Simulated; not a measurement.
System: Li₃Al₂.

Space group R-3m. The cell comes from a database of computed structures, not from a measurement.

```
Li Al
1.0
     4.43389    0.00000    0.00000
    -2.21695    3.83986    0.00000
     0.00000    0.00000   14.11909
Li Al
9 6
Cartesian
  2.2170 1.2799 13.1466
  0.0000 0.0000 8.4403
  0.0000 2.5599 3.7339
  2.2170 1.2799 10.3852
  0.0000 0.0000 5.6788
  0.0000 2.5599 0.9725
  2.2170 1.2799 4.7063
  0.0000 2.5599 9.4128
  0.0000 0.0000 0.0000
  2.2170 1.2799 7.4787
  0.0000 2.5599 12.1851
  0.0000 0.0000 2.7723
  0.0000 0.0000 11.3468
  2.2170 1.2799 1.9340
  0.0000 2.5599 6.6404
```

All numbers below come from DFT PBE, scalar-relativistic, plane waves, PAW.

Which states lie at the band edges, or at the Fermi level if it is a metal?

Answer. The calculation finds no gap at the Fermi level.
The states at the Fermi level: Al 3p (85 %) and Li 2s (10 %) by Löwdin projection on a minimal orbital set; in space Al about 90 % and Li about 10 %.

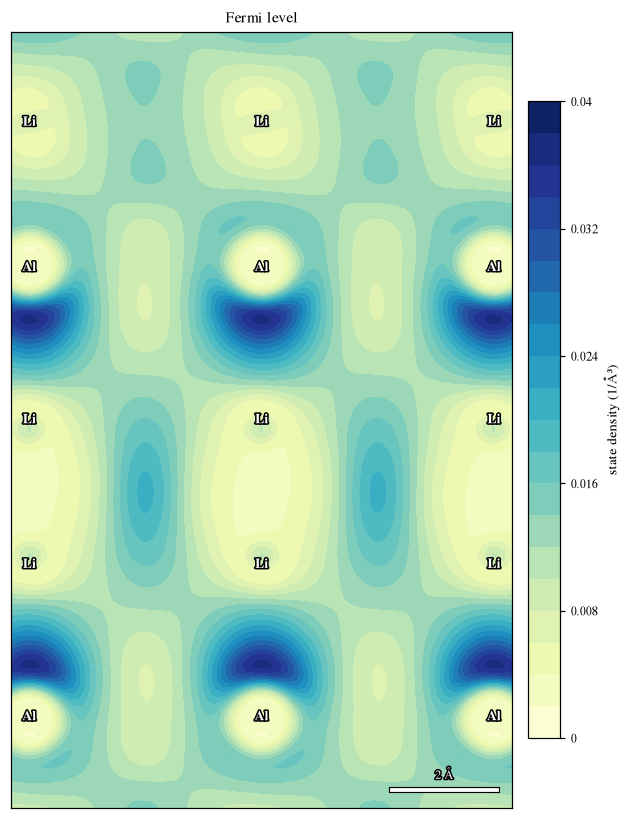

Computed densities of these states (window −0.25 to +0.25 eV about the Fermi level) on the (100) plane of the conventional cell.

In a PAW calculation such maps are meaningful between the atoms, not at the nuclei.

The run took 9.8 s on 2 threads of Arm Neoverse V1, with other jobs on the host, peak memory 0.55 GiB.
